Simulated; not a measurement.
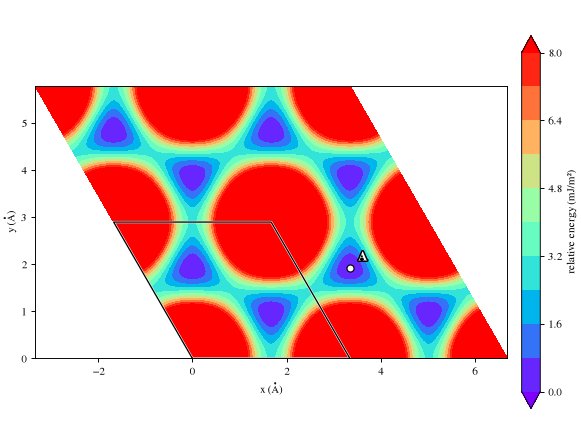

A bilayer of two TaS₂ sheets (1T type), the upper one turned by 180 degrees about the normal (6 atoms in the cell). The upper layer of a bilayer is slid over the lower one; relaxed at each slide: nothing; the origin of the map has S4 above S3; the distance between the facing planes is held at 3.54 Å. Places are given modulo a cell vector. The map is drawn in real space over the plane of the slide. Grid: 6 × 6 points; 7 points were computed and 29 follow by symmetry. Energies: mJ/m², counted from the lowest grid point. At a held distance the lowest stacking need not be the one that binds best once the distance relaxes. Computed with DFT PBE+D3(BJ), scalar-relativistic, plane waves, PAW. Settings: cutoff 420 eV, k-mesh 12×12×1, gaussian smearing 0.1 eV, no spin polarisation.

Drawn: filled contours, the outline of one cell of the 2 × 2 shown, one colour for all values above the top of the scale, the point A. Between grid points the surface is interpolated.

Question: Find the lowest pass out of the well at A.

Answer: The easiest path leads from the well at (2/6, 4/6) of the cell vectors to a well of about the same depth at (4/6, 2/6) of the cell vectors. Its highest point lies about 3 mJ/m² above the bottom of the first well on the interpolated surface, at (0/6, 3/6) of the cell vectors. This is the barrier on the constrained surface; relaxing the other coordinates would change it.

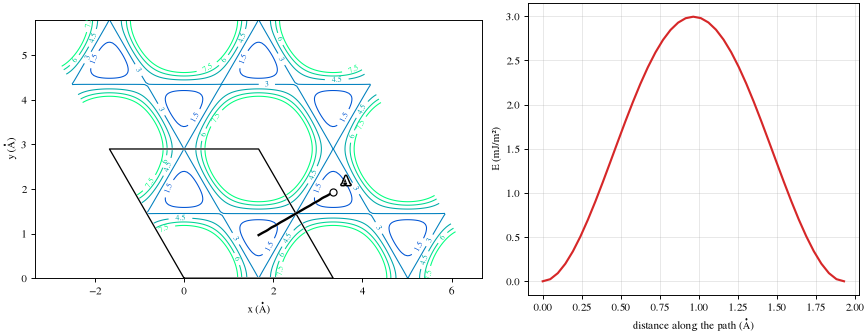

In the figure: contour lines labelled in mJ/m² (none above 7.5), a line along the lowest path, the outline of one cell of the 2 × 2 shown, the energy along the path at the right. Between grid points the surface is interpolated.

Timing: a run of the calculation behind this (6 atoms in its input) needed 2.4 min (wall time) on one thread of Intel Xeon Platinum 8375C (Ice Lake). Launch command: `dft run input.yaml --threads 1 --pin off --max-ram 3072MiB --backend cpu --events-out ev --progress --plain --runs-dir out`. The host was shared, so the time is rough. The program was a development build.
